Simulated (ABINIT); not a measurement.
# CuO (Cccm) in ABINIT: reference runs

Aim: a first look at CuO with PBE, on the cell as given and on a disturbed one.

Program: ABINIT 10.8.3 (patched build). These are calculated values, not measurements. Logs are shortened: lines on timing, memory, paths and dates and some standing lists are left out, and cuts for length are marked. The log counts tension as positive stress, the text compression.

### 1 Starting point

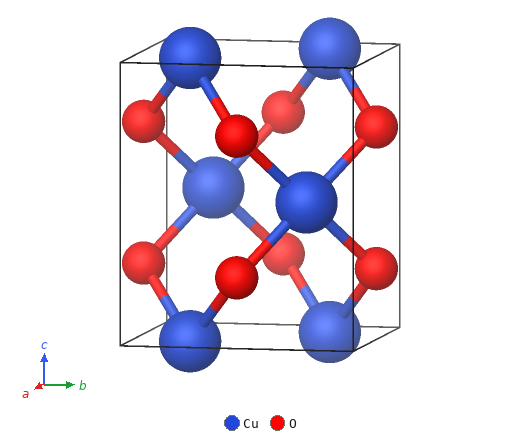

The structure, seen slightly off an axis (copper blue, oxygen red).

Measurements of this composition are mostly on another form, of space group No. 15.

### 2 Single point, PBE

run.abi reads:

```
# Pseudopotentials
pp_dirpath "./"
pseudos "Cu.GGA_PBE-JTH.xml, O.GGA_PBE-JTH.xml"

# Structure
acell 2.9328708085 2.9328708085 5.155928 Angstrom
rprim
     0.6788461306    -0.7342805533     0.0000000000
     0.6788461306     0.7342805533     0.0000000000
     0.0000000000     0.0000000000     1.0000000000
ntypat 2
znucl 29 8
natom 4
typat 1 1 2 2
xred
     0.5000000000     0.0000000000     0.0000000000
     0.0000000000     0.5000000000     0.5000000000
     0.5000000000     0.5000000000     0.2500000000
     0.5000000000     0.5000000000     0.7500000000
chkprim 0
chksymtnons 0
tolsym 1.0e-6

# Plane-wave basis
ecut 26.0
pawecutdg 48.0
pawxcdev 0

# k points
kptopt 1
ngkpt 9 9 5
nshiftk 1
shiftk 0.0 0.0 0.0

# Exchange and correlation
ixc 11

# Bands and occupations
nband 30
occopt 3
tsmear 0.05 eV

# SCF cycle
nstep 100
tolvrs 1.0e-9

# Output
iomode 3
prtwf 0
prteig 0
prtebands 0
enunit 2
prtden 1
prtvha 1
prtvclmb 1
prtpot 1
```

Potentials or basis: JTH PAW PBE v2.0.

Launch:

```sh
mpirun --bind-to none -np 4 abinit run.abi > log 2>&1
```

run.abo:

```text
.Version 10.8.3 of ABINIT
 Symmetries : space group Cc c m (# 66); Bravais oC (1-face-center ortho.)
================================================================================
 Values of the parameters that define the memory need of the present run
     intxc =       0    ionmov =       0      iscf =      17    lmnmax =      18
     lnmax =       6     mgfft =      48  mpssoang =       3    mqgrid =    3039
     natom =       4  nloc_mem =       2    nspden =       1   nspinor =       1
    nsppol =       1      nsym =       8    n1xccc =       1    ntypat =       2
    occopt =       3   xclevel =       2
       mpw =        1920          nfft =       34992          nkpt =          75
Pmy_natom=         1
 PAW method is used; the additional fine FFT grid is defined by:
   mgfftf=        64    nfftf =     82944
================================================================================
================================================================================

--------------------------------------------------------------------------------
------------- Echo of variables that govern the present computation ------------
--------------------------------------------------------------------------------
 -outvars: echo values of preprocessed input variables --------
            acell      5.5423225907E+00  5.5423225907E+00  9.7432918449E+00 Bohr
              amu      6.35460000E+01  1.59994000E+01
          chkprim           0
      chksymtnons           0
             ecut      2.60000000E+01 Hartree
           enunit           2
                       outvar_i_n : Printing only first  50 k-points.
              ixc          11
                       outvar_i_n : Printing only first  50 k-points.
         kptrlatt        9    0    0      0    9    0      0    0    5
          kptrlen      4.87164592E+01
            natom           4
            nband          30
            ngfft          27      27      48
          ngfftdg          36      36      64
             nkpt          75
            nstep         100
             nsym           8
           ntypat           2
                       prtocc : prtvol=0, do not print more k-points.
           occopt           3
        pawecutdg      4.80000000E+01 Hartree
         pawxcdev           0
        prtebands           0
           prteig           0
           prtpot           1
         prtvclmb           1
           prtvha           1
            prtwf           0
            rprim      6.7884613060E-01 -7.3428055330E-01  0.0000000000E+00
                       6.7884613060E-01  7.3428055330E-01  0.0000000000E+00
                       0.0000000000E+00  0.0000000000E+00  1.0000000000E+00
          spgroup          66
           tolsym      1.00000000E-06
           tolvrs      1.00000000E-09
           tsmear      1.83746611E-03 Hartree
            typat      1  1  2  2
           useylm           1
                       outvars : Printing only first  50 k-points.
           xangst      9.9548399995E-01 -1.0767750000E+00  0.0000000000E+00
                       9.9548399995E-01  1.0767750000E+00  2.5779640000E+00
                       1.9909679999E+00  0.0000000000E+00  1.2889820000E+00
                       1.9909679999E+00  0.0000000000E+00  3.8669460000E+00
            xcart      1.8811921226E+00 -2.0348098492E+00  0.0000000000E+00
                       1.8811921226E+00  2.0348098492E+00  4.8716459224E+00
                       3.7623842453E+00  0.0000000000E+00  2.4358229612E+00
                       3.7623842453E+00  0.0000000000E+00  7.3074688837E+00
             xred      5.0000000000E-01  2.5776934942E-17  0.0000000000E+00
                       2.5776934942E-17  5.0000000000E-01  5.0000000000E-01
                       5.0000000000E-01  5.0000000000E-01  2.5000000000E-01
                       5.0000000000E-01  5.0000000000E-01  7.5000000000E-01
            znucl       29.00000    8.00000

================================================================================

 chkinp: Checking input parameters for consistency.

================================================================================
== DATASET  1 ==================================================================

--- !DatasetInfo
iteration_state: {dtset: 1, }
dimensions: {natom: 4, nkpt: 75, mband: 30, nsppol: 1, nspinor: 1, nspden: 1, mpw: 1920, }
cutoff_energies: {ecut:  26.0, pawecutdg:  48.0, }
electrons: {nelect:   5.00000000E+01, charge:   0.00000000E+00, occopt:   3.00000000E+00, tsmear:   1.83746611E-03, }
meta: {optdriver: 0, ionmov: 0, optcell: 0, iscf: 17, paral_kgb: 0, }
...

 Exchange-correlation functional for the present dataset will be:
  GGA: Perdew-Burke-Ernzerhof functional - ixc=11
  J.P.Perdew, K.Burke, M.Ernzerhof, PRL 77, 3865 (1996)
[... 110 lines left out ...]
    4        1.41465          4.51126282

================================================================================

 ----iterations are completed or convergence reached----

 Mean square residual over all n,k,spin=   11.205E-08; max=  54.218E-06
 reduced coordinates (array xred) for    4 atoms
       0.500000000000      0.000000000000      0.000000000000
       0.000000000000      0.500000000000      0.500000000000
       0.500000000000      0.500000000000      0.250000000000
       0.500000000000      0.500000000000      0.750000000000
 rms dE/dt=  7.8886E-31; max dE/dt=  1.5777E-30; dE/dt below (all hartree)
    1       0.000000000000      0.000000000000      0.000000000000
    2       0.000000000000      0.000000000000      0.000000000000
    3       0.000000000000      0.000000000000      0.000000000000
    4      -0.000000000000     -0.000000000000      0.000000000000

 cartesian coordinates (angstrom) at end:
    1      0.99548399994996    -1.07677500001140     0.00000000000000
    2      0.99548399994996     1.07677500001140     2.57796400000000
    3      1.99096799989992     0.00000000000000     1.28898200000000
    4      1.99096799989992     0.00000000000000     3.86694600000000

 cartesian forces (hartree/bohr) at end:
    1     -0.00000000000000     0.00000000000000    -0.00000000000000
    2     -0.00000000000000     0.00000000000000    -0.00000000000000
    3     -0.00000000000000    -0.00000000000000    -0.00000000000000
    4      0.00000000000000     0.00000000000000    -0.00000000000000
 frms,max,avg= 1.4053440E-31 3.6692334E-31   0.000E+00  0.000E+00  0.000E+00 h/b

 cartesian forces (eV/Angstrom) at end:
    1     -0.00000000000000     0.00000000000000    -0.00000000000000
    2     -0.00000000000000     0.00000000000000    -0.00000000000000
    3     -0.00000000000000    -0.00000000000000    -0.00000000000000
    4      0.00000000000000     0.00000000000000    -0.00000000000000
 frms,max,avg= 7.2265692E-30 1.8867957E-29   0.000E+00  0.000E+00  0.000E+00 e/A
 length scales=  5.542322590735  5.542322590735  9.743291844899 bohr
              =  2.932870808500  2.932870808500  5.155928000000 angstroms
 Fermi (or HOMO) energy (hartree) =   0.17941   Average Vxc (hartree)=  -0.40099
 Eigenvalues (hartree) for nkpt=  75  k points:
 kpt#   1, nband= 30, wtk=  0.00247, kpt=  0.0000  0.0000  0.0000 (reduced coord)
  -3.96317   -3.96316   -2.40095   -2.40094   -2.39972   -2.39951   -2.38876   -2.38874
  -0.54899   -0.50130   -0.11904   -0.02219   -0.01630    0.04340    0.05251    0.05293
   0.05955    0.06998    0.08713    0.09128    0.09311    0.09363    0.09585    0.11018
   0.20132    0.20817    0.23116    0.40338    0.44718    0.66877
      occupation numbers for kpt#   1
   2.00000    2.00000    2.00000    2.00000    2.00000    2.00000    2.00000    2.00000
   2.00000    2.00000    2.00000    2.00000    2.00000    2.00000    2.00000    2.00000
   2.00000    2.00000    2.00000    2.00000    2.00000    2.00000    2.00000    2.00000
   0.00001    0.00000    0.00000    0.00000    0.00000    0.00000
 prteigrs : prtvol=0 or 1, do not print more k-points.

 Fermi (or HOMO) energy (eV) =   4.88212   Average Vxc (eV)= -10.91150
 Eigenvalues (   eV  ) for nkpt=  75  k points:
 kpt#   1, nband= 30, wtk=  0.00247, kpt=  0.0000  0.0000  0.0000 (reduced coord)
-107.84326 -107.84295  -65.33325  -65.33300  -65.29969  -65.29408  -65.00136  -65.00100
 -14.93871  -13.64114   -3.23929   -0.60379   -0.44354    1.18094    1.42899    1.44034
   1.62040    1.90421    2.37088    2.48395    2.53362    2.54772    2.60819    2.99806
   5.47826    5.66447    6.29007   10.97665   12.16852   18.19828
 prteigrs : prtvol=0 or 1, do not print more k-points.

--- !EnergyTerms
iteration_state     : {dtset: 1, }
comment             : Components of total free energy in Hartree
kinetic             :  3.68121939320222E+01
hartree             :  1.11439528983314E+02
xc                  : -1.12839435817856E+01
Ewald energy        : -2.38462816714038E+02
psp_core            :  1.40106959657989E+01
local_psp           : -2.78618722014353E+02
PAW spherical_terms : -6.20524385546296E+01
internal            : -4.28155501983670E+02
'-kT*entropy'       : -7.14894972097616E-04
total_energy        : -4.28156216878642E+02
total_energy_eV     : -1.16507241911027E+04
...

--- !EnergyTermsDC
iteration_state     : {dtset: 1, }
comment             : '"Double-counting" decomposition of free energy'
band_energy         : -4.50421021689208E+01
Ewald energy        : -2.38462816714038E+02
psp_core            :  1.40106959657989E+01
xc_dc               : -1.08112672114467E+02
PAW spherical_terms : -5.05486090017683E+01
internal            : -4.28155504033395E+02
'-kT*entropy'       : -7.14894972097616E-04
total_energy_dc     : -4.28156218928367E+02
total_energy_dc_eV  : -1.16507242468786E+04
...

--- !EnergyTermsWithPAWCore
iteration_state     : {dtset: 1, }
comment             : 'Components of total free energy, including PAW core contributions'
Total energy        : -3.46042681085400E+03
Total energy DC     : -3.46042681290373E+03
Total energy (eV)   : -9.41630105260965E+04
Total energy DC (eV): -9.41630105818724E+04
...

 Cartesian components of stress tensor (hartree/bohr^3)
  sigma(1 1)= -6.33731341E-05  sigma(3 2)=  0.00000000E+00
  sigma(2 2)= -2.64205247E-05  sigma(3 1)=  0.00000000E+00
  sigma(3 3)= -3.46440039E-05  sigma(2 1)=  0.00000000E+00

-Cartesian components of stress tensor (GPa)         [Pressure=  1.2204E+00 GPa]
- sigma(1 1)= -1.86450198E+00  sigma(3 2)=  0.00000000E+00
- sigma(2 2)= -7.77318673E-01  sigma(3 1)=  0.00000000E+00
- sigma(3 3)= -1.01926178E+00  sigma(2 1)=  0.00000000E+00

== END DATASET(S) ==============================================================
================================================================================

 -outvars: echo values of variables after computation  --------
            acell      5.5423225907E+00  5.5423225907E+00  9.7432918449E+00 Bohr
           etotal     -4.2815621893E+02
            fcart     -5.2417619639E-32  4.8460357703E-32 -0.0000000000E+00
                      -5.2417619639E-32  4.8460357703E-32 -0.0000000000E+00
                      -2.6208809820E-31 -1.4538107311E-31 -0.0000000000E+00
                       3.6692333748E-31  4.8460357703E-32 -0.0000000000E+00
            rprim      6.7884613060E-01 -7.3428055330E-01  0.0000000000E+00
                       6.7884613060E-01  7.3428055330E-01  0.0000000000E+00
                       0.0000000000E+00  0.0000000000E+00  1.0000000000E+00
           strten     -6.3373134062E-05 -2.6420524697E-05 -3.4644003892E-05
                       0.0000000000E+00  0.0000000000E+00  0.0000000000E+00
           xangst      9.9548399995E-01 -1.0767750000E+00  0.0000000000E+00
                       9.9548399995E-01  1.0767750000E+00  2.5779640000E+00
                       1.9909679999E+00  0.0000000000E+00  1.2889820000E+00
                       1.9909679999E+00  0.0000000000E+00  3.8669460000E+00
             xred      5.0000000000E-01  2.5776934942E-17  0.0000000000E+00
                       2.5776934942E-17  5.0000000000E-01  5.0000000000E-01
                       5.0000000000E-01  5.0000000000E-01  2.5000000000E-01
                       5.0000000000E-01  5.0000000000E-01  7.5000000000E-01
 Calculation completed.
```

It took 55 s on 4 MPI ranks of Arm Neoverse V1, shared host; peak memory 0.48 GiB.

Results:

```yaml
Free_energy: -11650.7242 eV
Pressure: 1.2 GPa
Band_gap_on_the_k_mesh: none (metal or under the smearing width)
Valence_electrons_inside_the_program's_atomic_spheres: Cu 17.30; O 4.51
```

Stress tensor (GPa, compression positive):
```
1.86 0.00 0.00
0.00 0.78 0.00
0.00 0.00 1.02
```

Levels at points of the mesh, in eV from the Fermi level:
```tsv
k point	band 22	band 23	band 24	band 25	band 26	band 27	band 28	band 29
(0.00, 0.00, 0.00)	-2.33	-2.27	-1.88	0.60	0.78	1.41	6.09	7.29
```

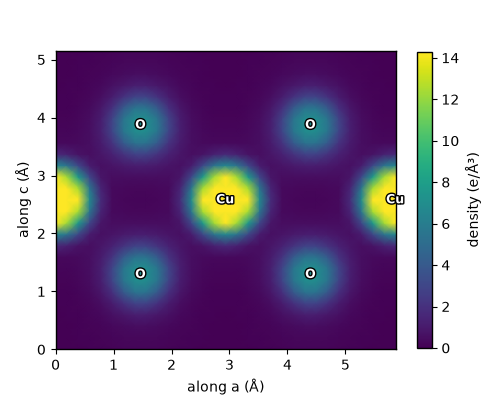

Electron density as the program wrote it (valence pseudo-density with compensation charges) in the ac plane at y = 0.500 (fractional), which holds Cu and O.

Caveat: the run has no spin polarisation, which matters if the crystal is magnetic; semilocal functionals often make such compounds metallic where correlation or magnetic order opens a gap, which also shifts bond lengths.

### 3 Single point, PBE (atoms moved at random, drawn with an rms of 0.05 Å)

run.abi reads:

```
# Pseudopotentials
pp_dirpath "./"
pseudos "Cu.GGA_PBE-JTH.xml, O.GGA_PBE-JTH.xml"

# Structure
acell 3*1.0 Angstrom
rprim
     1.9909680000    -2.1535500000     0.0000000000
     1.9909680000     2.1535500000     0.0000000000
     0.0000000000     0.0000000000     5.1559280000
ntypat 2
znucl 29 8
natom 4
typat 1 1 2 2
xcart
     1.8566275147    -2.0727020768    -0.0301944614
     1.8317995411     1.9962542708     4.8091134721
     3.7678509872     0.0525591384     2.4565469413
     3.7960425323    -0.0328092740     7.2231406879
chkprim 0
chksymtnons 0
tolsym 1.0e-6

# Plane-wave basis
ecut 707.496042 eV
pawecutdg 48.0
pawxcdev 0

# k points
kptopt 1
ngkpt 9 9 5
nshiftk 1
shiftk 0.0 0.0 0.0

# Exchange and correlation
ixc 11

# Bands and occupations
nband 30
occopt 3
tsmear 0.00183747

# SCF cycle
nstep 100
tolvrs 1.0e-9

# Output
iomode 3
prtwf 0
prtden 0
prteig 0
prtebands 0
enunit 2
```

Potentials or basis: JTH PAW PBE v2.0.

Launch:

```sh
mpirun --bind-to none -np 4 abinit run.abi > log 2>&1
```

run.abo:

```text
.Version 10.8.3 of ABINIT
 Symmetries : space group P1 (#  1); Bravais aP (primitive triclinic)
================================================================================
 Values of the parameters that define the memory need of the present run
     intxc =       0    ionmov =       0      iscf =      17    lmnmax =      18
     lnmax =       6     mgfft =      48  mpssoang =       3    mqgrid =    3039
     natom =       4  nloc_mem =       2    nspden =       1   nspinor =       1
    nsppol =       1      nsym =       1    n1xccc =       1    ntypat =       2
    occopt =       3   xclevel =       2
       mpw =        1920          nfft =       34992          nkpt =         203
Pmy_natom=         1
 PAW method is used; the additional fine FFT grid is defined by:
   mgfftf=        64    nfftf =     82944
================================================================================
================================================================================

[... 300 lines left out ...]

 -outvars: echo values of variables after computation  --------
            acell      1.8897261259E+00  1.8897261259E+00  1.8897261259E+00 Bohr
           etotal     -4.2815512682E+02
            fcart      5.6142040752E-03  6.0614400935E-03 -1.8580286543E-03
                       3.7406548405E-03  1.4533541021E-03  5.0816769355E-03
                      -3.5594669467E-03 -6.0932058577E-03 -1.0275544768E-02
                      -5.7953919690E-03 -1.4215883379E-03  7.0518964868E-03
            rprim      1.9909680000E+00 -2.1535500000E+00  0.0000000000E+00
                       1.9909680000E+00  2.1535500000E+00  0.0000000000E+00
                       0.0000000000E+00  0.0000000000E+00  5.1559280000E+00
           strten     -6.8472241703E-05 -3.3818689368E-05 -5.0843616246E-05
                      -1.3838202562E-05  3.2324327660E-05  3.2204610795E-05
           xangst      9.8248496925E-01 -1.0968267033E+00 -1.5978220858E-02
                       9.6934657144E-01  1.0563722666E+00  2.5448732524E+00
                       1.9938608752E+00  2.7813098247E-02  1.2999486580E+00
                       2.0087791983E+00 -1.7361920095E-02  3.8223214406E+00
             xred      5.0139099965E-01 -7.9199999942E-03 -3.0989999972E-03
                      -1.8269999938E-03  4.8869899966E-01  4.9358199966E-01
                       4.9426899966E-01  5.0718399966E-01  2.5212699983E-01
                       5.0850399965E-01  5.0044199965E-01  7.4134499950E-01
 Calculation completed.
```

It took 2.7 min on 4 MPI ranks of Arm Neoverse V1, shared host; peak memory 0.64 GiB.

Results:

* Free energy: -11650.6945 eV
* Pressure: 1.5 GPa
* Largest force: 0.641 eV/Å
* Band gap on the k mesh: none (metal or under the smearing width)
* Valence electrons inside the program's atomic spheres: Cu 17.29, 17.31; O 4.51

Forces in eV/Å, atoms in the order of the input:
```
Cu   0.289  0.312 -0.096
Cu   0.192  0.075  0.261
O   -0.183 -0.313 -0.528
O   -0.298 -0.073  0.363
```

Stress tensor (GPa, compression positive):
```
 2.01 -0.95 -0.95
-0.95  0.99  0.41
-0.95  0.41  1.50
```

Caveat: the run has no spin polarisation, which matters if the crystal is magnetic; semilocal functionals often make such compounds metallic where correlation or magnetic order opens a gap, which also shifts bond lengths.
